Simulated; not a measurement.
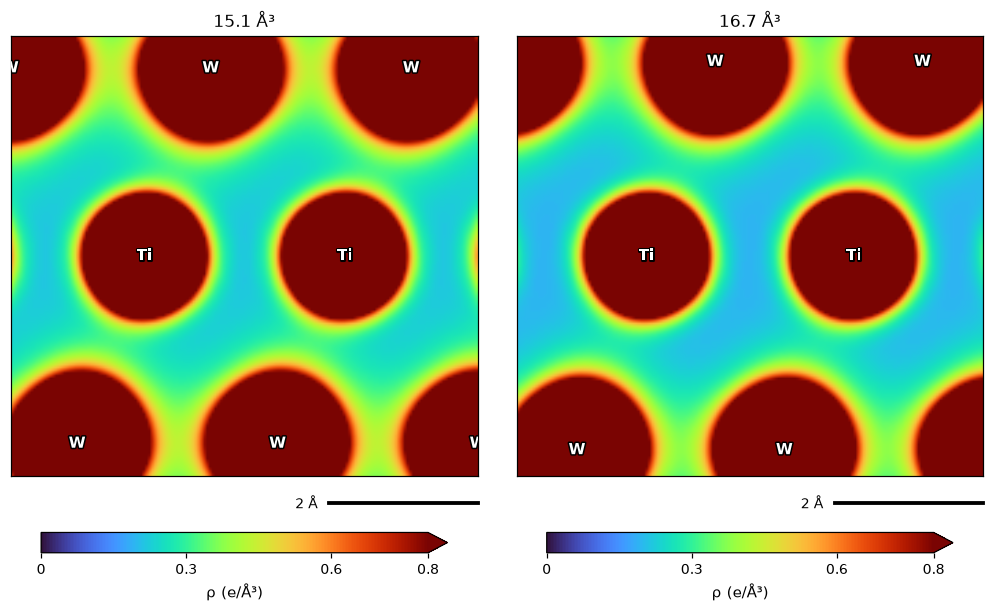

TiW. The valence charge density (pseudo) of cells scaled evenly to different volumes (given per atom above each panel), on the (101̄) plane of each (indices in the axes of the cell below), at one length scale and on one colour scale.

A structure from a database of computed crystals, not necessarily the ambient phase.

Computed with Kohn-Sham DFT of a periodic cell, PBEsol, built-in PAW.

In a PAW calculation such maps are meaningful between the atoms, not at the nuclei.

The largest cell:

```
W Ti
1.0
     1.61470   -2.28430    0.00000
     1.61470    2.28430    0.00000
     0.00000    0.00000    4.52691
W Ti
1 1
Direct
  0.50000 0.50000 0.50000
  0.00000 0.00000 0.00000
```

| volume (Å³/atom) | Ti–W contact in the plane (Å) | ρ at its midpoint (e/Å³) | pressure (GPa) | 
| --- | --- | --- | --- |
| 15.09 | 2.688 | 0.342 | 8.0 | 
| 15.73 | 2.726 | ? | ? | 
| 16.70 | 2.780 | 0.299 | −12.1 | 

### What values belong in the row with question marks?

Over the known rows ln ρ falls by 1.46 per Å of Ti–W distance (the line through the two), which gives 0.324 e/Å³ at 2.726 Å; the calculation gives 0.323 e/Å³. For the pressure, a straight line in volume between the neighbouring rows gives 0.0 GPa; the calculation gives −1.3, lower because pressure rises ever faster on compression.

Timing: 3 timed runs behind this (PBEsol single point; inputs of 2 atoms) needed 4.3 to 4.5 s of wall time each, on one thread of Intel Xeon at 2.3 GHz. Launch command: `dft run input.yaml --threads 1 --pin off --max-ram 3584MiB --backend cpu --events-out ev --progress --plain --runs-dir out`. The hosts were shared, and the program was a development build.
